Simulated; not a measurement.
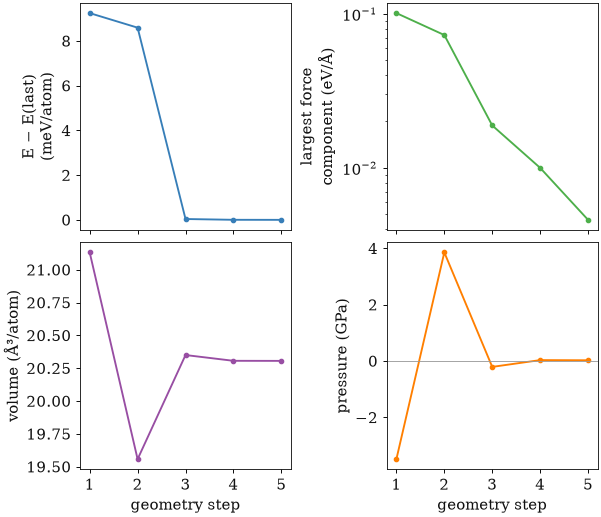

History of a geometry optimisation. Atoms and cell relax. A closing SCF on a freshly chosen basis isn't drawn.

- system: YTiGe (I4/mmm, 6 atoms in the cell)
- method: DFT PBEsol, scalar-relativistic, plane waves, PAW; cutoff 420 eV, 12×12×12 k-mesh, Gaussian smearing of 0.1 eV

> How did the optimisation end?

The optimisation met its thresholds at geometry 5, counting the start as the first. The energy fell by about 9.2 meV/atom from the first step to the last. The largest force component goes from about 0.1 eV/Å at the start to 5 × 10⁻³ eV/Å at the end.

> What happens to the cell?

The volume shrinks from 21.1 to 20.3 Å³ per atom (−4 %), overshooting to 19.6 at step 2, as the pressure goes from −3.5 GPa to about 0 GPa. The start was expanded.

Time and hardware: the PBEsol cell relaxation behind this (6 atoms in its input) needed 5.1 min of wall time on one thread (processor not recorded). The program was a development build.
